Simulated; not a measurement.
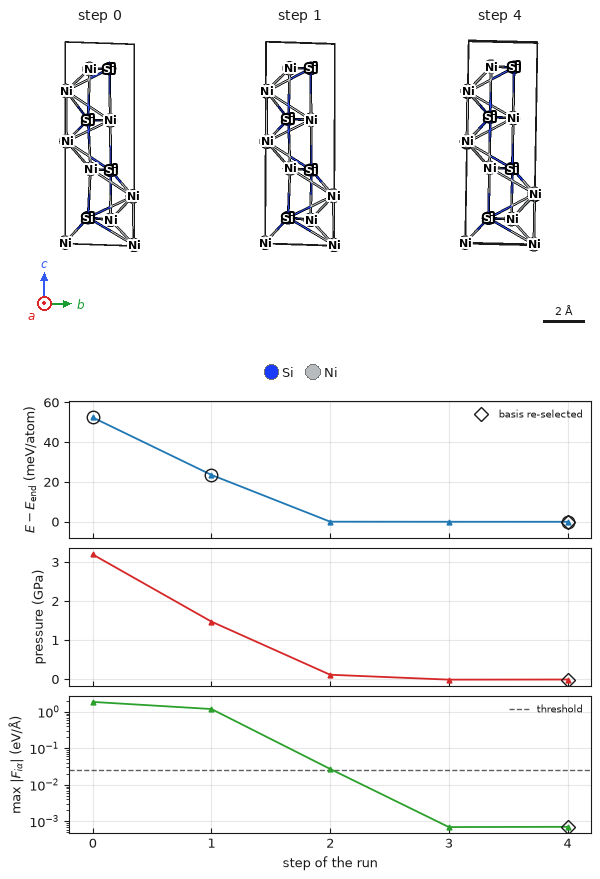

Frames of a relaxation of solid SiNi₂ (set up in P1) (coarse preliminary run), marked on the history of the run. The picture is a ball-and-stick view of the cell of the calculation, reduced to other axes, seen along the a axis. Lengths and directions refer to the drawn axes.

These are results of DFT PBE, scalar-relativistic, plane waves, PAW, not measurements. Set-up: plane-wave cutoff 420 eV; k-point mesh 6 × 6 × 2; occupations gaussian; smearing width 0.2 eV; no spin polarisation; cell and atoms relaxed; force threshold 0.025 eV/Å; at most 60 steps.

What happens along the run?

Answer. A Ni atom moves most relative to the cell: 0.12 Å along [−1 −1 0]. By element the largest moves are Ni 0.12 Å, Si 0.11 Å. The volume changes by +0.3 %, with a 3.900 → 3.912 Å (+0.3 %), b unchanged at 3.912 Å, c 9.957 → 9.983 Å (+0.3 %), α 91.0° → 90.0°, β 91.4° → 90.0°, γ 119.7° → 120.0°. Some distances before and after: Ni–Si 2.775 → 2.581 Å, Ni–Ni 2.396 → 2.580 Å, Ni–Si 2.754 → 2.580 Å, Ni–Si 2.409 → 2.580 Å. The space group (tolerance 0.01 Å) goes from P1 (No. 1) to P6_3/mmc (No. 194). After 3 accepted moves (4 points after the start) the energy has fallen by 52.5 meV per atom. Largest force component: 1.9 eV/Å at the start, 0.00071 eV/Å at the end. Pressure: 3.20 GPa at the start and −0.01 GPa at the end. At 1 point the geometry stayed and the basis and grid were re-selected for the new cell (energy shift of less than 0.05 meV per atom at most each time). Energy changes below include the shifts from bases selected anew. From step 0 to 1: Ni atoms move most (0.04 Å), volume +0.2 %, energy −28.9 meV per atom. From step 1 to 4: a Ni atom moves most (0.09 Å), volume +0.2 %, energy −23.6 meV per atom.

Limits of the set-up: an element that often carries a moment was run without spin polarisation.

Cost: the PBE cell relaxation behind this (12 atoms in its input) took 1.8 min (wall time) on one thread of AMD EPYC 9R45 (Zen 5), with a peak memory of 0.68 GiB. The command was `dft run input.yaml --threads 1 --pin off --max-ram 2560MiB --backend cpu --events-out ev --progress --plain --runs-dir out`. The host was shared, and the program was a development build.
